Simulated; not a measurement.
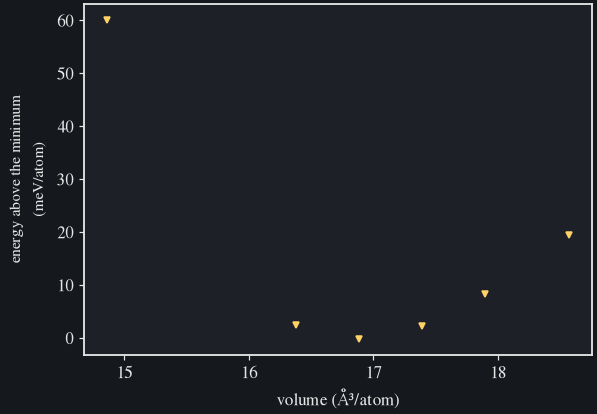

The plot gives the computed energy above the minimum against volume for MoS₂, space group R-3m (No. 166).

The given structure:
```cif
data_structure
_symmetry_space_group_name_H-M 'P 1'
_symmetry_Int_Tables_number 1
_cell_length_a 6.2234
_cell_length_b 6.2234
_cell_length_c 6.2234
_cell_angle_alpha 29.169
_cell_angle_beta 29.169
_cell_angle_gamma 29.169
_cell_volume 50.66
loop_
_atom_site_label
_atom_site_type_symbol
_atom_site_fract_x
_atom_site_fract_y
_atom_site_fract_z
_atom_site_occupancy
Mo1 Mo 0.00000 0.00000 0.00000 1
S1 S 0.75638 0.75638 0.75638 1
S2 S 0.24362 0.24362 0.24362 1
```

How it was computed, with an electronic-structure code: third-order Birch-Murnaghan fit to density functional energies at scaled volumes of the given relaxed cell, shape and atoms relaxed at each volume; energies count from the fitted minimum; plane waves with PAW datasets, Γ-centred k mesh. Level: PBE with D3(BJ), no spin polarisation.

```
       setting     value
   wave cutoff    420 eV
        k mesh  15×15×15
   occupations  Gaussian
smearing width    0.1 eV
```

The points at volume 15.366 Å³/atom and 15.872 Å³/atom are left out of the plot. What values does the calculation give there?

```json
{"volume (Å³/atom)": "15.366", "energy above the minimum (meV/atom)": "30.7"}
{"volume (Å³/atom)": "15.872", "energy above the minimum (meV/atom)": "12.2"}
```

Note: pressure derivative unusual.

Wall time of the runs with 3 atoms in the input, where recorded: PBE+D3(BJ) fixed-volume relaxation (7 runs), 81 s to 1.9 min each; PBE+D3(BJ) cell relaxation, 1.7 min. They ran on one thread of Intel Xeon Platinum 8259CL (Skylake/Cascade Lake). Each time covers all that its run computed. The hosts were shared, so the times are rough. The program was a development build.
